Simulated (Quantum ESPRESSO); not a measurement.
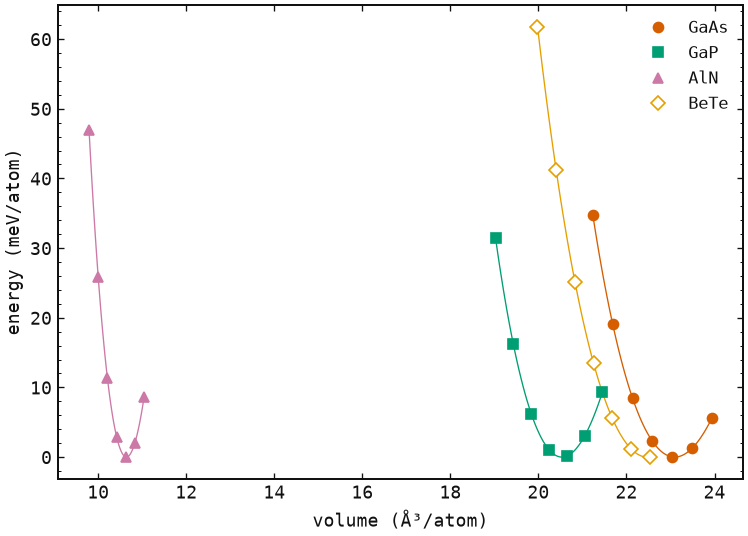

How it was computed, with Quantum ESPRESSO 7.5: plane-wave DFT, no spin polarisation; energies at scaled volumes of the given cell, shape and fractions fixed, counted from the fit's minimum, third-order Birch-Murnaghan fit. Level: rev-vdW-DF2.

- occupations: Fermi–Dirac
- smearing width: 0.05 eV
- potentials: PseudoDojo 0.4.1 SR PBE standard

Figure. Energy against volume, with one curve for each compound, for AlN, BeTe, GaAs and GaP (all in space group F-43m (No. 216)).

Settings that differ: GaAs: density cutoff 4570 eV, wave cutoff 1140 eV, k mesh 8×8×8; GaP: density cutoff 4350 eV, wave cutoff 1090 eV, k mesh 8×8×8; AlN: density cutoff 4570 eV, wave cutoff 1140 eV, k mesh 10×10×10; BeTe: density cutoff 4790 eV, wave cutoff 1200 eV, k mesh 8×8×8.

The fitted equilibrium volumes, smallest first, are AlN 10.641, GaP 20.535, BeTe 22.484, GaAs 23.096 Å³/atom. The fitted bulk moduli, smallest first, are BeTe 58.4, GaAs 62.5, GaP 78.9, AlN 193.9 GPa.

Note: the fit and the printed pressures may not fully agree, or the minimum may lie near the end of the range (BeTe); potentials made for another functional.

Run times: 4 timed runs behind this (rev-vdW-DF2 equation of state; inputs of 2 atoms) took 7.9 to 12 min of wall time each, on one thread of various Arm Neoverse and Intel Xeon processors. Launch command: `OMP_NUM_THREADS=1 pw.x -in pw.in > pw.out`. The hosts were shared, so the times are rough.
